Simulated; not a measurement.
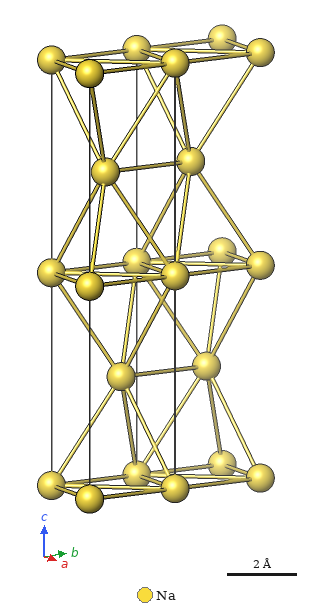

Reference structure: a symmetric starting cell of Na. A ball-and-stick model of the cell of the calculation, repeated 1 × 2 × 1 with one cell outlined, seen slightly off an axis.

Level of theory: DFT PBEsol, scalar-relativistic, plane waves, PAW. (plane-wave cutoff 420 eV; k-point mesh 12 × 12 × 4; occupations gaussian; smearing width 0.1 eV; no spin polarisation)

Now this is done to it. The cell is strained by −2.9 % along c and +0.1 % across it (volume −2.8 %) and atoms are displaced by 0.08 Å relative to the cell. No relaxation follows. The starting cell wasn't computed here and needn't be at equilibrium, so the pressure needn't be due to the change alone.

What is the effect?

The pressure is 0.1 GPa (not all of it need come from the change, since the unchanged cell can be under pressure at this level too). The principal stresses (compression positive) are −0.1 GPa along c and 0.1 GPa across it. The largest forces, 0.062 eV/Å, act on 2 Na atoms of the calculation's cell. The forces point straight back along the displacements (cosine −1.00). Some distances before and after: Na–Na 3.793 → 3.652 to 3.786 Å. The space group (tolerance 0.01 Å) goes from P6_3/mmc (No. 194) to P-6m2 (No. 187).

The changed structure in the same view:

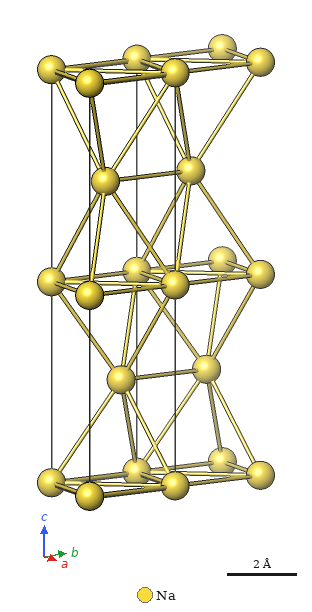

Run time: the PBEsol single point behind this (4 atoms in its input) took 16 s (wall time) on one thread (processor not recorded). The program was a development build.
